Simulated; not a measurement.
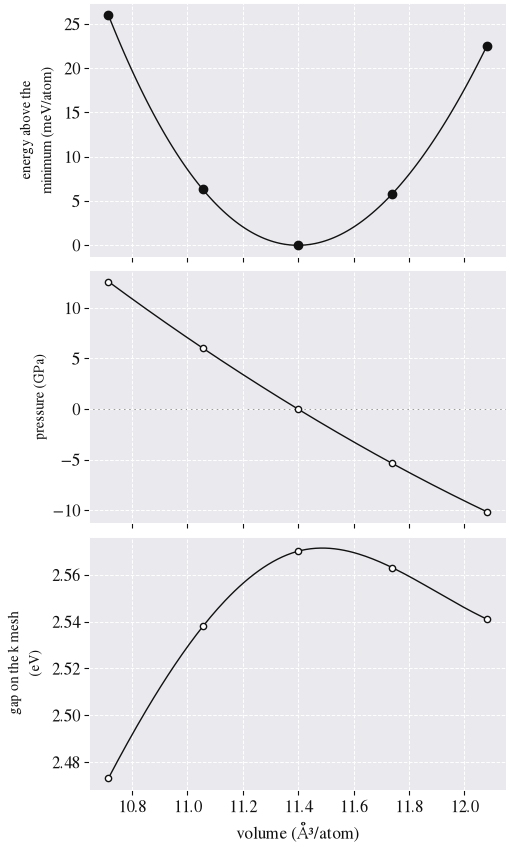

How it was computed, with an electronic-structure code: third-order Birch-Murnaghan fit to density functional energies at scaled volumes of the given relaxed cell, shape and atoms relaxed at each volume (as far as symmetry leaves them free); energies count from the fitted minimum; plane waves with PAW datasets, Γ-centred k mesh. Level: r2SCAN, no spin polarisation.

```
       setting     value
   wave cutoff    500 eV
        k mesh     8×8×6
   occupations  Gaussian
smearing width   0.02 eV
```

Cell as given: a = 3.778 Å, b = 3.778 Å, c = 5.486 Å, α = 110.14°, β = 110.14°, γ = 90.00°; 6 atoms.

**Figure.** Energy above the minimum, pressure and gap on the k mesh against volume for TiO₂, space group I4_1/amd (No. 141).

A third-order Birch–Murnaghan fit gives V0 = 11.40 Å³/atom, B0 = 189 GPa. The energy above the minimum is 26.0 meV/atom at volume 10.714 Å³/atom and 22.5 meV/atom at 12.082 Å³/atom; the lowest computed point is at volume 11.398 Å³/atom (0.0 meV/atom), and no other minimum shows. The pressure falls from 12.60 GPa at volume 10.714 Å³/atom to −10.17 GPa at 12.082 Å³/atom, and changes sign near 11.40 Å³/atom. The gap on the k mesh stays open and runs from 2.473 eV at volume 10.714 Å³/atom to 2.541 eV at 12.082 Å³/atom, with its largest value, 2.570 eV, at 11.398 Å³/atom.

One of the inputs:
```
crystal:
  lattice:
    - [2.706034, -2.706655, 0.0]
    - [2.706034, 2.706655, 0.0]
    - [-2.633531, 0.0, 4.796637]
  atoms:
    - { symbol: Ti, position: [0.13411, 0.86589, 0.25] }
    - { symbol: Ti, position: [0.86589, 0.13411, 0.75] }
    - { symbol: O, position: [0.331221, 0.088755, 0.667149] }
    - { symbol: O, position: [0.668779, 0.911245, 0.332851] }
    - { symbol: O, position: [0.911245, 0.668779, 0.832851] }
    - { symbol: O, position: [0.088755, 0.331221, 0.167149] }
basis:
  ecutwfc: 500
kpoints:
  mp_grid: { grid: [8, 8, 6] }
hamiltonian:
  xc: r2scan
scf:
  occupations: { method: gaussian, width: 0.02 }
output:
  forces: true
  stress: true
  eigenvalues: true
relax:
  adjacent_minimum: "off"
  f_tol: 0.005
  max_steps: 80
  cell: { stress_tol: 0.05 }
```

Command:
```bash
dft run input.yaml --threads 1 --pin off --max-ram 2560MiB --backend cpu --events-out ev --progress --plain --runs-dir out
```

Wall time of the runs with 6 atoms in the input, where recorded: r2SCAN fixed-volume relaxation (4 runs), 2.3 to 3.4 min each; r2SCAN cell relaxation, 4.1 min. They ran on one thread of Intel Xeon at 2.7 GHz. The times give a sense of scale, and aren't a controlled comparison. The hosts were shared with other jobs. The program was a development build.
